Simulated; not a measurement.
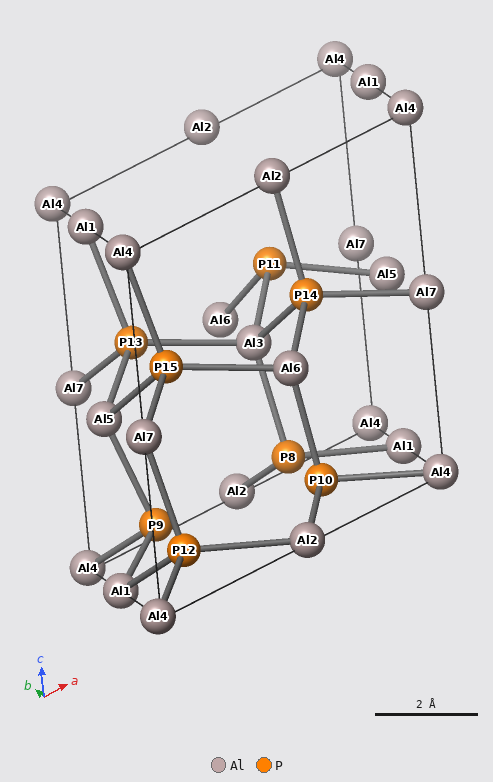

**Figure 1.** The input geometry (ball-and-stick view of the cell of the calculation, seen slightly off an axis; atoms are numbered from 1 in the order of the input). Near neighbours in the crystal (not all of them lie inside the picture): Al has 4 P at 2.36 to 2.47 Å; P has 3 Al at 2.36 Å; P has 4 Al at 2.40 to 2.47 Å.

## Al$_{7}$P$_{8}$ (charge −3): nudged elastic band (part 1 of 2)

System: Al$_{7}$P$_{8}$ (defect cell, 15 atoms in the cell, total charge −3).
Method: DFT PBE, scalar-relativistic, plane waves, PAW, no spin polarisation.

The structure derives from an entry of the Crystallography Open Database. It belongs to a series of runs on one base structure; here: band between the two ends. Figures and captions count atoms from 1; the log counts them from 0 in places.

### The input
```yaml
crystal:
  lattice:
    - [-5.5068011416, 5.5068011416, 0.0]
    - [-5.5068011416, 0.0, 5.5068011416]
    - [0.0, 5.5068011416, 5.5068011416]
  atoms:
    - { symbol: Al, position: [-0.0142401751, 0.5142401751, 0.0142401751] }
    - { symbol: Al, position: [0.5142401751, -0.0142401751, 0.0142401751] }
    - { symbol: Al, position: [0.5142401751, 0.5142401751, 0.4857598249] }
    - { symbol: Al, position: [-0.0142401751, -0.0142401751, 0.0142401751] }
    - { symbol: Al, position: [-0.0142401751, 0.5142401751, 0.4857598249] }
    - { symbol: Al, position: [0.5142401751, -0.0142401751, 0.4857598249] }
    - { symbol: Al, position: [0.0, 0.0, 0.5] }
    - { symbol: P, position: [0.617271773, 0.617271773, 0.117271773] }
    - { symbol: P, position: [0.1481846811, 0.617271773, 0.117271773] }
    - { symbol: P, position: [0.617271773, 0.1481846811, 0.117271773] }
    - { symbol: P, position: [0.617271773, 0.617271773, 0.6481846811] }
    - { symbol: P, position: [0.1260463907, 0.1260463907, 0.121860828] }
    - { symbol: P, position: [0.1260463907, 0.621860828, 0.6260463907] }
    - { symbol: P, position: [0.621860828, 0.1260463907, 0.6260463907] }
    - { symbol: P, position: [0.1260463907, 0.1260463907, 0.6260463907] }
total_charge: -3
basis:
  ecutwfc: 420
kpoints:
  mp_grid: { grid: [4, 4, 4] }
hamiltonian:
  xc: pbe
scf:
  occupations: { method: gaussian, width: 0.05 }
output:
  forces: true
neb:
  images: 3
  f_tol: 0.05
  max_iterations: 60
  order_check: false
  final_atoms:
    - { symbol: Al, position: [-0.5142401918, 0.5142401918, 0.0142401918] }
    - { symbol: Al, position: [0.4857598082, -0.0142401918, 0.0142401918] }
    - { symbol: Al, position: [0.4857598082, 0.5142401918, 0.4857598082] }
    - { symbol: Al, position: [0.0142401918, -0.0142401918, 0.0142401918] }
    - { symbol: Al, position: [0.0142401918, 0.5142401918, 0.4857598082] }
    - { symbol: Al, position: [0.5, 0.0, 0.5] }
    - { symbol: Al, position: [0.0142401918, -0.0142401918, 0.4857598082] }
    - { symbol: P, position: [0.6481847198, 0.6172717601, 0.1172717601] }
    - { symbol: P, position: [0.1172717601, 0.6172717601, 0.1172717601] }
    - { symbol: P, position: [0.6260463841, 0.1260463841, 0.1218608477] }
    - { symbol: P, position: [0.6260463841, 0.6218608477, 0.6260463841] }
    - { symbol: P, position: [0.1172717601, 0.1481847198, 0.1172717601] }
    - { symbol: P, position: [0.1172717601, 0.6172717601, 0.6481847198] }
    - { symbol: P, position: [0.6260463841, 0.1260463841, 0.6260463841] }
    - { symbol: P, position: [0.1218608477, 0.1260463841, 0.6260463841] }
  climbing: immediate
```

Run as:
```bash
dft run input.yaml --threads 4 --pin off --max-ram 9216MiB --backend cpu --events-out ev --progress --plain --runs-dir out
```

### What the program printed
```
Warning: neb: disabling space-group detection — the band's intermediate images generally break the endpoint symmetry, so no spatial operation reduces the k-mesh or symmetrises the density, except that a semilocal band can use its path's symmetry ahead of convergence; time reversal is kept, so that k and −k are solved as one point where they differ and the mesh holds both, and exact exchange and, on two spinor components, a DFT+U term hold to it where the run has them: on two components no moment then forms, and a state that bears one, which a typed moment (crystal.atoms[].spin; refused beside efield: under a hybrid functional) reaches, can lie lower, under hf by electronvolts; crystal.symmetry.detect: false (a key that needs symmetry detection or time reversal refuses this as the deck is read) with time_reversal: false beside it drops time reversal too
Engine: dft, aarch64-unknown-linux-gnu
Pseudopotentials: kind: paw
Pseudopotential: Al, paw, valence charge 3, recommended cutoff 420 eV (normal), Al.paw
Pseudopotential: P, paw, valence charge 5, recommended cutoff 420 eV (normal), P.paw
Functional definition: PBE
  parameter kappa = 0.804
  parameter beta = 0.06672455060314922
  exchange = pbe_x(kappa = kappa, mu = beta*pi^2/3)
  correlation = pbe_c(beta = beta)
parallel-image band execution: 3 concurrent image workers
NEB image 0
Crystal: 15 atoms, lattice volume = 333.986 Å³
Basis set: ecut = 420 eV, 6423 PW (Γ), exchange–correlation on 108×108×108 points (8 copies of the dense FFT grid, shifted against one another)
Bands: 47, of which v1, the nominal top of the filled ones, is band 32 counted from 1 (31 counted from 0)
Symmetry: 1 space group operations
k-points: 36 of 64 (time reversal used)
Non-local potential: Al, projectors of the file, l = 0: 2, l = 1: 2, l = 2: 1
Non-local potential: P, projectors of the file, l = 0: 2, l = 1: 2, l = 2: 2
PAW form: soft (Blöchl's): semilocal exchange-correlation on the pseudo side does not see the compensation charge
PAW one-centre angular grid: Al, 110 points (default); XC on 64 Gauss nodes
PAW one-centre angular grid: P, 110 points (default); XC on 64 Gauss nodes
Initial density: superposition of atomic densities (neutral atoms scaled as one to the charged cell's electrons: chi_scale 0, normalization atom), corrected by the library's trained network
Initial wavefunctions: pseudopotential atomic-orbital guess
Functional: x = pbe(κ = 0.804, μ = 0.2195149727645171), c = pbe(β = 0.06672455060314922)
SCF iter   1: F=—  HF=-9799.824971 eV  |F-HF|=—  |Δ(HF+E_count)|=         —  Δρ=1.34e-2  dr2=1.69e0  ethr=1.77e-3  ⟨swp⟩=11.2  Hψ=11034  notcnv=0  defer=24
preconditioner: auto → Resta (q_TF=auto, 2.072 Å⁻¹)  ε∞=5.0  [insulator: Δε(μ)=1.123 eV  Ē_g=8.105 eV  σ=0.050 eV  W_gap=1.00  n_scr=58 (ndim 8)  ℏωp=16.3 eV  f_vac=0.000  D(μ)=0.00/eV (n_scr^D=0)  ε∞_Penn≈5.0]
SCF iter   2: F=—  HF=-9799.374936 eV  |F-HF|=—  |Δ(HF+E_count)|=   4.50e-1  Δρ=5.94e-3  dr2=3.88e-1  ethr=1.77e-3  ⟨swp⟩=2.6  Hψ=2904  notcnv=0  defer=324
SCF iter   3: F=—  HF=-9799.227428 eV  |F-HF|=—  |Δ(HF+E_count)|=   1.48e-1  Δρ=1.33e-3  dr2=2.49e-2  ethr=6.06e-4  ⟨swp⟩=3.4  Hψ=2563  notcnv=0  defer=324
SCF iter   4: F=—  HF=-9799.219201 eV  |F-HF|=—  |Δ(HF+E_count)|=   8.23e-3  Δρ=4.28e-4  dr2=9.27e-4  ethr=3.89e-5  ⟨swp⟩=2.7  Hψ=3083  notcnv=0  defer=310
SCF iter   5: F=—  HF=-9799.219456 eV  |F-HF|=—  |Δ(HF+E_count)|=   2.55e-4  Δρ=9.39e-5  dr2=5.93e-5  ethr=1.45e-6  ⟨swp⟩=2.1  Hψ=2500  notcnv=0  defer=310
SCF iter   6: F=—  HF=-9799.219415 eV  |F-HF|=—  |Δ(HF+E_count)|=   4.07e-5  Δρ=2.69e-5  dr2=3.33e-6  ethr=9.27e-8  ⟨swp⟩=2.6  Hψ=3012  notcnv=0  defer=310
SCF iter   7: F=—  HF=-9799.219418 eV  |F-HF|=—  |Δ(HF+E_count)|=   3.17e-6  Δρ=5.32e-6  dr2=1.82e-7  ethr=5.20e-9  ⟨swp⟩=2.0  Hψ=2516  notcnv=0  defer=310
SCF iter   8: F=-9799.219418 eV  HF=-9799.219418 eV  |F-HF|=2.60e-9  |Δ(HF+E_count)|=   1.18e-7  Δρ=1.57e-6  dr2=2.01e-8  ethr=1.56e-10  ⟨swp⟩=5.0  Hψ=5843  notcnv=0
SCF 1 converged in 8 iterations: F = -9799.219418 eV  dr2 = 2.01e-8
  greatest PAW one-centre occupation: 0.798 electrons in one spin orbital (limit 2), on the P atom at site 9 (counted from 0), in its partial waves of l = 0
NSCF: frozen V_eff on 36 k-points
NEB image 4
SCF iter   1: F=—  HF=-9799.824939 eV  |F-HF|=—  |Δ(HF+E_count)|=         —  Δρ=1.34e-2  dr2=1.69e0  ethr=1.77e-3  ⟨swp⟩=11.1  Hψ=11025  notcnv=0  defer=20
SCF iter   2: F=—  HF=-9799.374938 eV  |F-HF|=—  |Δ(HF+E_count)|=   4.50e-1  Δρ=5.94e-3  dr2=3.87e-1  ethr=1.77e-3  ⟨swp⟩=2.6  Hψ=2911  notcnv=0  defer=323
SCF iter   3: F=—  HF=-9799.227431 eV  |F-HF|=—  |Δ(HF+E_count)|=   1.48e-1  Δρ=1.33e-3  dr2=2.50e-2  ethr=6.05e-4  ⟨swp⟩=3.4  Hψ=2552  notcnv=0  defer=324
SCF iter   4: F=—  HF=-9799.219188 eV  |F-HF|=—  |Δ(HF+E_count)|=   8.24e-3  Δρ=4.31e-4  dr2=9.29e-4  ethr=3.90e-5  ⟨swp⟩=2.7  Hψ=3048  notcnv=0  defer=310
SCF iter   5: F=—  HF=-9799.219445 eV  |F-HF|=—  |Δ(HF+E_count)|=   2.57e-4  Δρ=9.31e-5  dr2=5.86e-5  ethr=1.45e-6  ⟨swp⟩=2.1  Hψ=2478  notcnv=0  defer=310
SCF iter   6: F=—  HF=-9799.219415 eV  |F-HF|=—  |Δ(HF+E_count)|=   2.96e-5  Δρ=2.69e-5  dr2=3.35e-6  ethr=9.15e-8  ⟨swp⟩=2.6  Hψ=3045  notcnv=0  defer=310
SCF iter   7: F=—  HF=-9799.219418 eV  |F-HF|=—  |Δ(HF+E_count)|=   3.11e-6  Δρ=5.27e-6  dr2=1.78e-7  ethr=5.23e-9  ⟨swp⟩=2.0  Hψ=2550  notcnv=0  defer=310
SCF iter   8: F=-9799.219418 eV  HF=-9799.219418 eV  |F-HF|=2.17e-9  |Δ(HF+E_count)|=   1.22e-7  Δρ=1.55e-6  dr2=2.01e-8  ethr=1.56e-10  ⟨swp⟩=5.0  Hψ=5836  notcnv=0
SCF 2 converged in 8 iterations: F = -9799.219418 eV  dr2 = 2.01e-8
[... from here on the iterations of each SCF are left out, up to the last one ...]
NSCF: frozen V_eff on 36 k-points
NEB end point (image 0): max|allowed force component| = 1.105e-3 eV/Å (the criterion of neb.relax_end_points is 1.000e-2)
NEB end point (image 4): max|allowed force component| = 1.105e-3 eV/Å (the criterion of neb.relax_end_points is 1.000e-2)
NEB image 1
preconditioner: auto → Resta (q_TF=auto, 2.072 Å⁻¹)  ε∞=5.1  [insulator: Δε(μ)=0.409 eV  Ē_g=8.035 eV  σ=0.050 eV  W_gap=1.00  n_scr=58 (ndim 8)  ℏωp=16.3 eV  f_vac=0.000  D(μ)=0.00/eV (n_scr^D=0)  ε∞_Penn≈5.1]
SCF 3 converged in 10 iterations: F = -9788.847507 eV  dr2 = 2.31e-8
NEB image 2
preconditioner: auto → Resta (q_TF=auto, 2.072 Å⁻¹)  ε∞=1.8  [insulator: Δε(μ)=0.334 eV  Ē_g=10.179 eV  σ=0.050 eV  W_gap=1.00  n_scr=58 (ndim 8)  ℏωp=9.1 eV  f_vac=0.311  D(μ)=0.00/eV (n_scr^D=0)  ε∞_Penn≈1.8  vacuum switching on, ρ_ref=7.5e-3 e/Å³]
SCF 4 converged in 15 iterations: F = -9759.118192 eV  dr2 = 3.22e-8
NEB image 3
SCF 5 converged in 10 iterations: F = -9788.847507 eV  dr2 = 2.25e-8
NEB iter   1: max|band force component| = 1.169e2 eV/Å  barrier→ = 40.1012 eV  barrier← = 40.1012 eV  CI = image 2  Δτ_max = 0.1982 Å  (51 SCF iters)
NEB image 1
Initial density: handed on by an earlier stage of this run
Initial wavefunctions: those handed on with the density
preconditioner: auto → Resta (q_TF=auto, 2.072 Å⁻¹)  ε∞=5.1  [insulator: Δε(μ)=0.147 eV  Ē_g=8.025 eV  σ=0.050 eV  W_gap=0.96  n_scr=58 (ndim 8)  ℏωp=16.3 eV  f_vac=0.000  D(μ)=0.16/eV (n_scr^D=0)  ε∞_Penn≈5.1]
SCF 6 converged in 8 iterations: F = -9796.360027 eV  dr2 = 3.33e-8
NEB image 2
preconditioner: auto → Resta (q_TF=auto, 2.072 Å⁻¹)  ε∞=5.2  [insulator: Δε(μ)=0.063 eV  Ē_g=7.978 eV  σ=0.050 eV  W_gap=0.56  n_scr=58 (ndim 8)  ℏωp=16.3 eV  f_vac=0.000  D(μ)=1.62/eV (n_scr^D=0)  ε∞_Penn≈5.2]
preconditioner: auto → Kerker (q_TF=auto, 2.072 Å⁻¹)  [metal: Δε(μ)=0.013 eV  Ē_g=7.976 eV  σ=0.050 eV  W_gap=0.14  n_scr=58 (ndim 8)  ℏωp=16.3 eV  f_vac=0.000  D(μ)=2.79/eV (n_scr^D=14)]
SCF 7 converged in 10 iterations: F = -9783.448179 eV  dr2 = 8.26e-9
NEB image 3
SCF 8 converged in 8 iterations: F = -9796.360028 eV  dr2 = 3.39e-8
NEB iter   2: max|band force component| = 5.321e1 eV/Å  barrier→ = 15.7712 eV  barrier← = 15.7712 eV  CI = image 2  Δτ_max = 0.1885 Å  (26 SCF iters)
[... from here on the SCF iterations and repeated set-up lines of each step are left out, up to the last step ...]
NEB image 1
SCF 9 converged in 7 iterations: F = -9797.347321 eV  dr2 = 2.84e-8
NEB image 2
SCF 10 converged in 8 iterations: F = -9792.304295 eV  dr2 = 6.32e-8
NEB image 3
SCF 11 converged in 7 iterations: F = -9797.347320 eV  dr2 = 3.57e-8
NEB iter   3: max|band force component| = 2.322e1 eV/Å  barrier→ = 6.9151 eV  barrier← = 6.9151 eV  CI = image 2  Δτ_max = 0.1613 Å  (22 SCF iters)
NEB image 1
SCF 12 converged in 7 iterations: F = -9797.973043 eV  dr2 = 2.18e-8
NEB image 2
SCF 13 converged in 8 iterations: F = -9795.321176 eV  dr2 = 5.91e-8
NEB image 3
SCF 14 converged in 7 iterations: F = -9797.973030 eV  dr2 = 2.17e-8
NEB iter   4: max|band force component| = 1.167e1 eV/Å  barrier→ = 3.8982 eV  barrier← = 3.8982 eV  CI = image 2  Δτ_max = 0.0883 Å  (22 SCF iters)
NEB image 1
SCF 15 converged in 7 iterations: F = -9798.127595 eV  dr2 = 1.16e-8
NEB image 2
SCF 16 converged in 8 iterations: F = -9796.675591 eV  dr2 = 3.58e-8
NEB image 3
SCF 17 converged in 7 iterations: F = -9798.127597 eV  dr2 = 1.14e-8
NEB iter   5: max|band force component| = 5.408e0 eV/Å  barrier→ = 2.5438 eV  barrier← = 2.5438 eV  CI = image 2  Δτ_max = 0.1196 Å  (22 SCF iters)
NEB image 1
SCF 18 converged in 7 iterations: F = -9798.132693 eV  dr2 = 1.63e-8
NEB image 2
SCF 19 converged in 8 iterations: F = -9797.190096 eV  dr2 = 4.54e-8
NEB image 3
SCF 20 converged in 7 iterations: F = -9798.132690 eV  dr2 = 1.65e-8
NEB iter   6: max|band force component| = 2.182e0 eV/Å  barrier→ = 2.0293 eV  barrier← = 2.0293 eV  CI = image 2  Δτ_max = 0.1057 Å  (22 SCF iters)
NEB image 1
SCF 21 converged in 6 iterations: F = -9798.143348 eV  dr2 = 5.31e-8
NEB image 2
SCF 22 converged in 8 iterations: F = -9797.343026 eV  dr2 = 1.52e-8
NEB image 3
SCF 23 converged in 6 iterations: F = -9798.143351 eV  dr2 = 5.25e-8
NEB iter   7: max|band force component| = 7.104e-1 eV/Å  barrier→ = 1.8764 eV  barrier← = 1.8764 eV  CI = image 2  Δτ_max = 0.0383 Å  (20 SCF iters)
NEB image 1
SCF 24 converged in 6 iterations: F = -9798.110804 eV  dr2 = 2.28e-8
NEB image 2
SCF 25 converged in 7 iterations: F = -9797.375005 eV  dr2 = 1.51e-8
NEB image 3
SCF 26 converged in 6 iterations: F = -9798.110806 eV  dr2 = 2.23e-8
NEB iter   8: max|band force component| = 2.473e-1 eV/Å  barrier→ = 1.8444 eV  barrier← = 1.8444 eV  CI = image 2  Δτ_max = 0.0168 Å  (19 SCF iters)
NEB image 1
SCF 27 converged in 5 iterations: F = -9798.110993 eV  dr2 = 8.61e-9
NEB image 2
SCF 28 converged in 7 iterations: F = -9797.387129 eV  dr2 = 1.25e-8
NEB image 3
SCF 29 converged in 5 iterations: F = -9798.110995 eV  dr2 = 9.00e-9
NEB iter   9: max|band force component| = 1.165e-1 eV/Å  barrier→ = 1.8323 eV  barrier← = 1.8323 eV  CI = image 2  Δτ_max = 0.1971 Å  (17 SCF iters)
NEB image 1
SCF 30 converged in 7 iterations: F = -9798.343479 eV  dr2 = 1.78e-8
NEB image 2
SCF 31 converged in 9 iterations: F = -9797.372383 eV  dr2 = 5.47e-9
NEB image 3
SCF 32 converged in 7 iterations: F = -9797.878087 eV  dr2 = 1.69e-8
NEB iter  10: max|band force component| = 1.380e-1 eV/Å  barrier→ = 1.8470 eV  barrier← = 1.8470 eV  CI = image 2  Δτ_max = 0.0998 Å  (23 SCF iters)
NEB image 1
SCF 33 converged in 6 iterations: F = -9798.212414 eV  dr2 = 5.54e-8
NEB image 2
SCF 34 converged in 7 iterations: F = -9797.382786 eV  dr2 = 6.12e-8
NEB image 3
SCF 35 converged in 6 iterations: F = -9798.000193 eV  dr2 = 5.32e-8
NEB iter  11: max|band force component| = 8.379e-2 eV/Å  barrier→ = 1.8366 eV  barrier← = 1.8366 eV  CI = image 2  Δτ_max = 0.1957 Å  (19 SCF iters)
NEB image 1
SCF 36 converged in 7 iterations: F = -9797.969419 eV  dr2 = 1.01e-8
NEB image 2
SCF 37 converged in 8 iterations: F = -9797.383503 eV  dr2 = 3.75e-8
NEB image 3
SCF 38 converged in 7 iterations: F = -9798.240159 eV  dr2 = 5.91e-9
NEB iter  12: max|band force component| = 1.454e-1 eV/Å  barrier→ = 1.8359 eV  barrier← = 1.8359 eV  CI = image 2  Δτ_max = 0.0997 Å  (22 SCF iters)
NEB image 1
SCF 39 converged in 6 iterations: F = -9798.093853 eV  dr2 = 4.24e-8
NEB image 2
SCF 40 converged in 7 iterations: F = -9797.387118 eV  dr2 = 7.80e-8
NEB image 3
SCF 41 converged in 6 iterations: F = -9798.105270 eV  dr2 = 5.88e-8
NEB iter  13: max|band force component| = 8.644e-2 eV/Å  barrier→ = 1.8323 eV  barrier← = 1.8323 eV  CI = image 2  Δτ_max = 0.1888 Å  (19 SCF iters)
NEB image 1
SCF 42 converged in 7 iterations: F = -9798.349625 eV  dr2 = 2.78e-8
NEB image 2
SCF 43 converged in 8 iterations: F = -9797.384085 eV  dr2 = 5.75e-8
NEB image 3
SCF 44 converged in 7 iterations: F = -9797.870296 eV  dr2 = 2.24e-8
NEB iter  14: max|band force component| = 1.361e-1 eV/Å  barrier→ = 1.8353 eV  barrier← = 1.8353 eV  CI = image 2  Δτ_max = 0.1004 Å  (22 SCF iters)
NEB image 1
SCF 45 converged in 6 iterations: F = -9798.210775 eV  dr2 = 8.61e-8
NEB image 2
SCF 46 converged in 7 iterations: F = -9797.386651 eV  dr2 = 7.67e-8
NEB image 3
SCF 47 converged in 6 iterations: F = -9797.991297 eV  dr2 = 2.93e-8
NEB iter  15: max|band force component| = 8.754e-2 eV/Å  barrier→ = 1.8328 eV  barrier← = 1.8328 eV  CI = image 2  Δτ_max = 0.1914 Å  (19 SCF iters)
NEB image 1
SCF 48 converged in 7 iterations: F = -9797.944472 eV  dr2 = 1.90e-8
NEB image 2
SCF 49 converged in 8 iterations: F = -9797.382171 eV  dr2 = 1.13e-8
NEB image 3
SCF 50 converged in 7 iterations: F = -9798.247360 eV  dr2 = 7.15e-9
NEB iter  16: max|band force component| = 1.256e-1 eV/Å  barrier→ = 1.8372 eV  barrier← = 1.8372 eV  CI = image 2  Δτ_max = 0.0996 Å  (22 SCF iters)
NEB image 1
SCF 51 converged in 6 iterations: F = -9798.069450 eV  dr2 = 4.16e-8
NEB image 2
SCF 52 converged in 7 iterations: F = -9797.386067 eV  dr2 = 4.79e-8
NEB image 3
SCF 53 converged in 6 iterations: F = -9798.121680 eV  dr2 = 7.38e-8
NEB iter  17: max|band force component| = 7.560e-2 eV/Å  barrier→ = 1.8334 eV  barrier← = 1.8334 eV  CI = image 2  Δτ_max = 0.1898 Å  (19 SCF iters)
NEB image 1
SCF 54 converged in 7 iterations: F = -9798.303941 eV  dr2 = 7.37e-9
NEB image 2
SCF 55 converged in 8 iterations: F = -9797.385747 eV  dr2 = 4.75e-8
NEB image 3
SCF 56 converged in 7 iterations: F = -9797.895488 eV  dr2 = 1.65e-8
NEB iter  18: max|band force component| = 9.590e-2 eV/Å  barrier→ = 1.8337 eV  barrier← = 1.8337 eV  CI = image 2  Δτ_max = 0.1955 Å  (22 SCF iters)
NEB image 1
SCF 57 converged in 7 iterations: F = -9798.073746 eV  dr2 = 7.66e-9
NEB image 2
SCF 58 converged in 8 iterations: F = -9797.387747 eV  dr2 = 1.63e-8
NEB image 3
SCF 59 converged in 7 iterations: F = -9798.125744 eV  dr2 = 8.33e-9
```

Timing: the PBE path search behind this (15 atoms in its input) took 36 min (wall time) on 4 threads of Arm Neoverse N1, with a peak memory of 2.3 GiB. The host was shared, so the time is rough. The program was a development build.
